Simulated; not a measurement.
Here is a crystal structure:

Space group P6_3mc (No. 186). a = 4.426 Å, b = 4.426 Å, c = 6.589 Å, α = 90.00°, β = 90.00°, γ = 120.00°
| atom | site | symmetry | x | y | z |
| --- | --- | --- | --- | --- | --- |
| Mg | 2b | 3m. | 0.6667 | 0.3333 | 0.4894 |
| Se | 2b | 3m. | 0.6667 | 0.3333 | 0.8856 |

**Say what kind of structure these coordinates give.**

The solid is MgSe. The atoms follow space group P6_3mc (No. 186); the Bravais lattice is primitive hexagonal. Atoms per cell: 4 (2 Mg, 2 Se). About every Mg there are four Se in a distorted tetrahedral arrangement at 2.61 to 2.65 Å. Se is coordinated by four Mg in a distorted tetrahedral arrangement at 2.61 to 2.65 Å. The bonds build a three-dimensional framework.

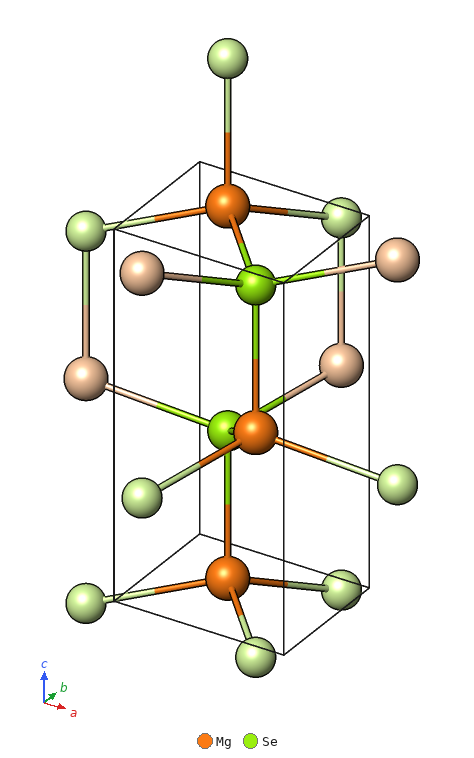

View slightly off an axis, drawn as a ball-and-stick model. Lines trace the edges of the conventional unit cell. Outside the box, the atoms bonded to those within are drawn, in fainter colours.

The initial geometry was a structure listed in the Materials Project. Later steps of the study changed the cell or its atoms. It went into a calculation with the program.

Cost: the run behind this (4 atoms in its input, 2 SCF iterations) took 18 s of wall time on one thread of Arm Neoverse V2, with a peak memory of 0.33 GiB. Launch command: `dft run input.yaml --threads 1 --pin off --max-ram 2560MiB --backend cpu --events-out ev --progress --plain --runs-dir out`. The host was shared, and the program was a development build.
